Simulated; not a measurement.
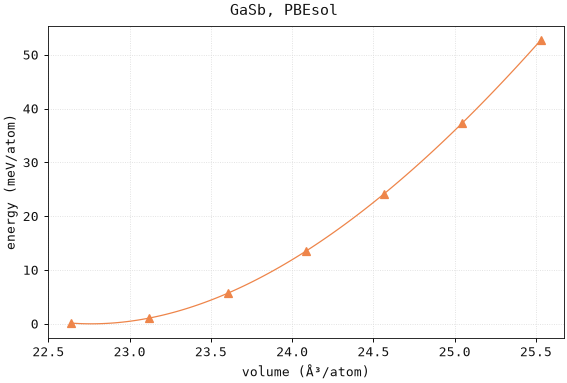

The picture above shows the energy against volume for GaSb, space group Immm (No. 71).

Starting cell:
```xyz
2
Lattice="-1.5559 2.6750 2.8933 1.5559 -2.6750 2.8933 1.5559 2.6750 -2.8933" Properties=species:S:1:pos:R:3 pbc="T T T"
Sb    0.0000    0.0000    2.8933
Ga    0.0000    0.0000    0.0000
```

How it was computed, with an electronic-structure code: all-electron LAPW DFT, no spin polarisation; energies at scaled volumes of the given cell, shape and fractions fixed, counted from the fit's minimum, third-order Birch-Murnaghan fit. Level: PBEsol.

| setting | value |
| --- | --- |
| k mesh | 10×10×10 |
| occupations | Fermi–Dirac |
| smearing width | 0.05 eV |
| potentials | all electron LAPW, scalar relativistic |
| program settings | basis error eV/atom 0.001 |

From this curve and the settings, what does the calculation give for the pressure at the same points?

The pressure falls from 0.35 GPa at volume 22.64 Å³/atom to −5.45 GPa at 25.53 Å³/atom, and changes sign near 22.77 Å³/atom.

```csv
volume (Å³/atom),pressure (GPa)
22.64,0.35
23.12,-0.94
23.60,-2.09
24.08,-3.09
24.57,-3.98
25.05,-4.76
25.53,-5.45
```

Keep in mind: the atomic fractions, and in a volume scan the shape, are frozen while scaling, which makes layered, chain and framework solids too stiff.

The PBEsol equation of state behind this (2 atoms in its input) took 2.4 min (wall time) on one thread of Intel Xeon Platinum 8559C (Emerald Rapids). The host was shared, so the time is rough. The program was a development build.
